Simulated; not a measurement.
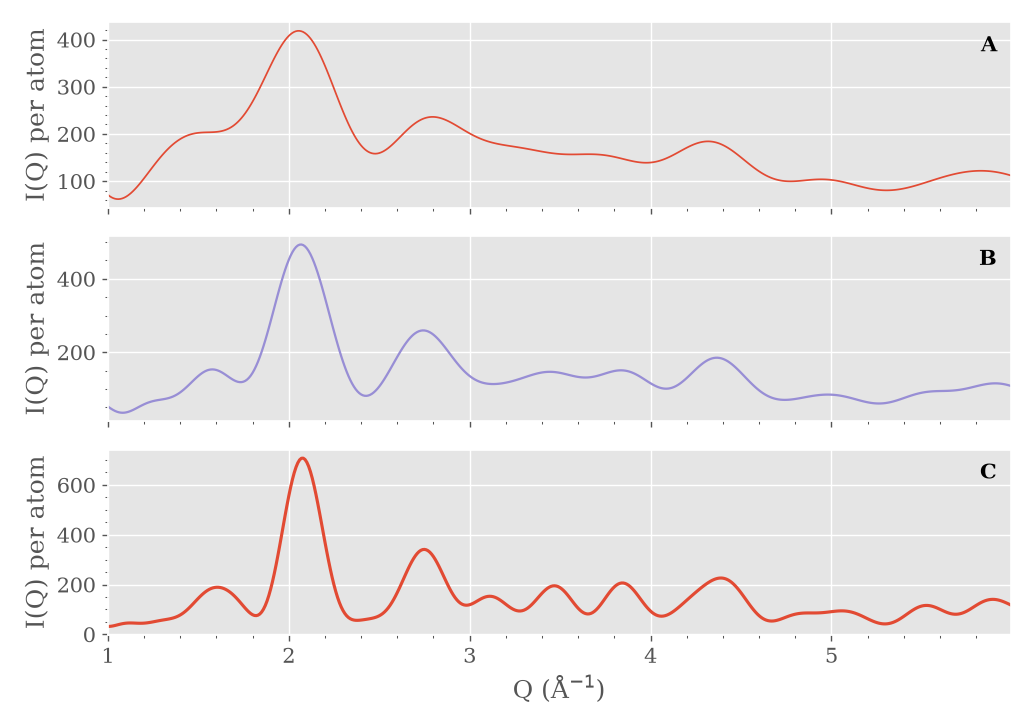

X-ray scattering of spheres cut from the crystal structure of SrAl2H2 (P-3m1, a = 4.522 Å, b = 4.522 Å, c = 4.718 Å, α = 90.00°, β = 90.00°, γ = 120.00°), calculated atom by atom with the Debye equation (B = 0.5 Å², no relaxation of the surface). Basis of the simulation: the end point of a relaxation with the program, DFT, PAW plane waves, pbe.

The spheres are 14, 20 and 28 Å across. Which curve is which?

Answer. curve A: 14 Å (90 atoms); curve B: 20 Å (246 atoms); curve C: 28 Å (695 atoms). Peak widths go roughly as 2π/D, so the largest sphere has the sharpest peaks.

Index the main peaks of the largest sphere.

Answer. Q ≈ 1.61 Å⁻¹: 100; Q ≈ 2.08 Å⁻¹: 101/011; Q ≈ 2.75 Å⁻¹: 002 + 110; Q ≈ 3.11 Å⁻¹: 111 + 102/012 + 200; Q ≈ 3.47 Å⁻¹: 201/021; Q ≈ 3.84 Å⁻¹: 112.

Timing: the run behind this (5 atoms in its input) took 36 s on 2 threads (processor not recorded). The program was a development build.
